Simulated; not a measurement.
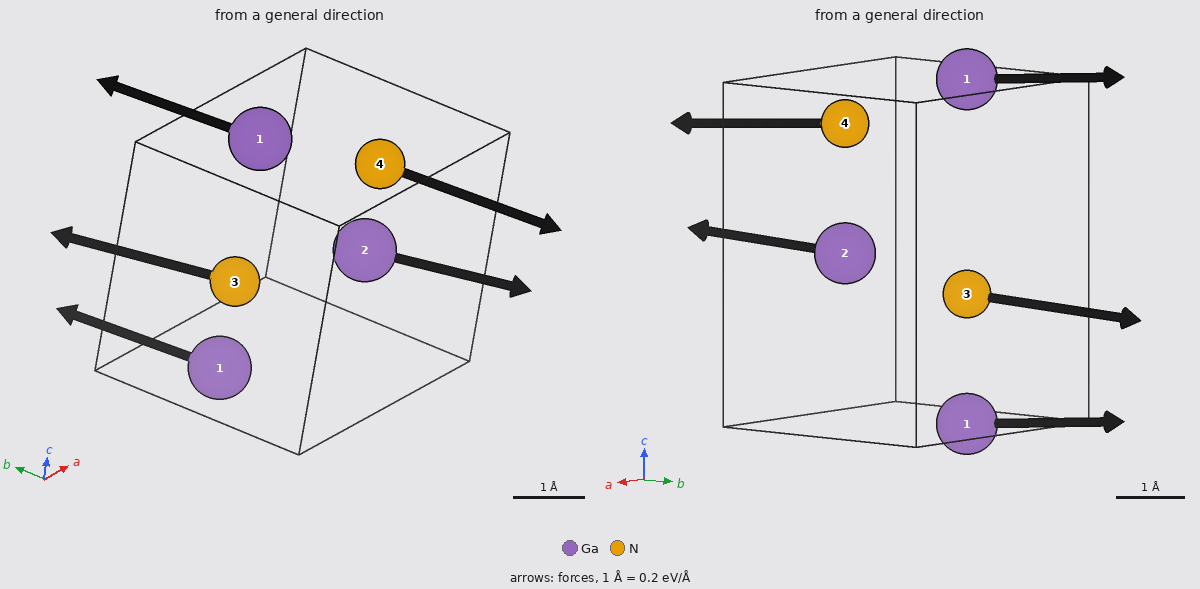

A spheres-only picture of a crystal structure, seen from two general directions. The frame is the cell (the run's own, in a reduced setting); atoms at its boundary are shown with their periodic copies. The arrows are the computed forces on the atoms.

System: GaN. All computed values are from DFT r2SCAN, scalar-relativistic, plane waves, PAW. Settings: a 500 eV plane-wave basis, k-points about 0.20 Å⁻¹ apart, Gaussian smearing of 0.05 eV, no spin polarisation.

### Do the forces show a relaxed structure?

No. The atoms still feel forces of up to about 0.48 eV/Å, far above a usual threshold of 0.01 to 0.03 eV/Å.

### Which atom is pushed hardest?

N3 and N4, about 0.48 eV/Å.

### List the mean force on each species.

Mean magnitudes: about Ga 0.41 eV/Å, N 0.48 eV/Å.

Origin of the cell: a structure as deposited in the Crystallography Open Database. The cell was then strained or its atoms displaced on purpose. The program was used for an electronic-structure calculation on it.

The r2SCAN single point behind this (4 atoms in its input) took 63 s of wall time on one thread of Arm Neoverse V2, with a peak memory of 0.68 GiB. The host was shared with other jobs. The program was a development build.
